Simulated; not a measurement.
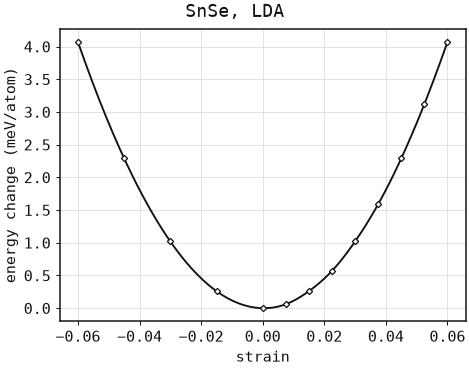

Plotted: energy change against strain for SnSe, space group P4/nmm (No. 129).

Cell as given: a = 4.190 Å, b = 4.190 Å, c = 10.980 Å, α = 90.00°, β = 90.00°, γ = 90.00°; 4 atoms.

Computed with an electronic-structure code: homogeneous strain of a crystal along one Voigt pattern with engineering shear, fractional coordinates fixed, by plane-wave density functional theory with PAW datasets, free energies less that of the undisturbed cell; scalar-relativistic. Level: LDA, no spin polarisation.

```csv
setting,value
wave cutoff,420 eV
k mesh,6×6×4
occupations,Gaussian
smearing width,0.05 eV
k shift,"(0, 0, 0) (mesh steps)"
start,relaxed
strain pattern,"(0, 0, 0, 1, 0, 0) (xx yy zz yz xz xy with engineering shear)"
```

The points at strain −0.045, −0.015, 0.03 and 0.06 follow from computed ones by symmetry.

The numbers behind the figure:

```tsv
strain	energy change (meV/atom)
-0.0600	4.07
-0.0450	2.29
-0.0300	1.02
-0.0150	0.26
0.0000	0.00
0.0075	0.06
0.0150	0.26
0.0225	0.57
0.0300	1.02
0.0375	1.59
0.0450	2.29
0.0525	3.12
0.0600	4.07
```

Cost: 9 of the runs behind this (LDA single point; inputs of 4 atoms) needed 15 to 28 s of wall time each (median 27 s), on one thread of Intel Xeon Platinum 8259CL (Skylake/Cascade Lake). The hosts were shared with other jobs. The program was a development build.
